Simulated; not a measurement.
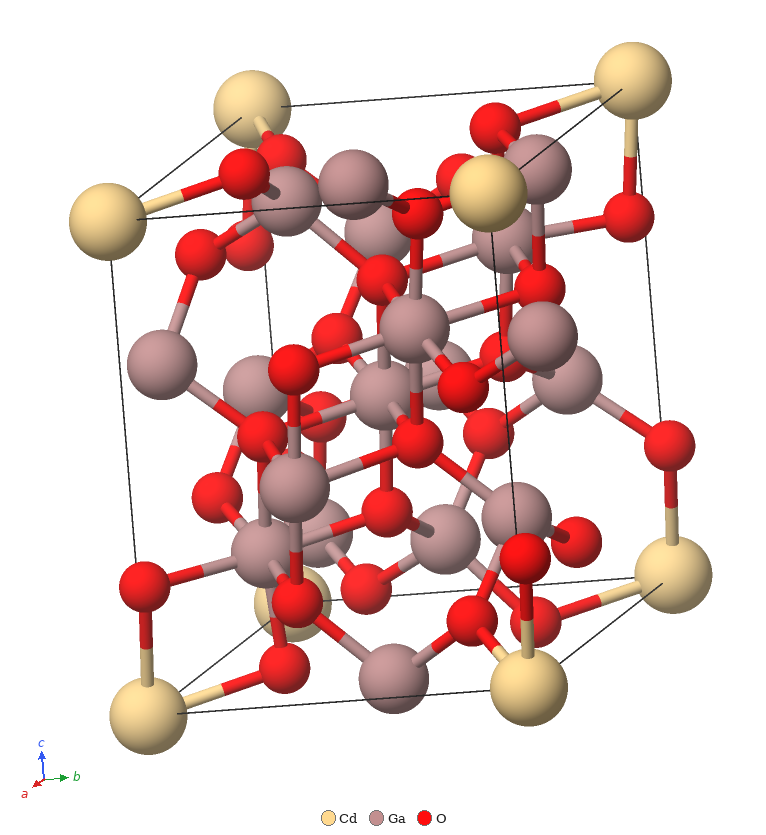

A ball-and-stick picture of a crystal structure, seen slightly off an axis. The simulation cell is drawn as a box.

- The solid is CdGa15O24.
- No point symmetry survives, so the space group is P1.
- The cell has 40 atoms, namely 1 Cd, 15 Ga, 24 O.
- Each Cd has six O in a distorted octahedral arrangement.
- The bonds build a three-dimensional framework.

It goes back to a structure listed in the Materials Project, repeated into a supercell with a point defect put in. The atoms were relaxed in a fixed cell with the program, DFT PBE, scalar-relativistic, plane waves, PAW.

The PBE relaxation behind this (40 atoms in its input) needed 51 s of wall time on 8 threads of Arm Neoverse V2, with a peak memory of 2.1 GiB. The host was shared with other jobs. The program was a development build.
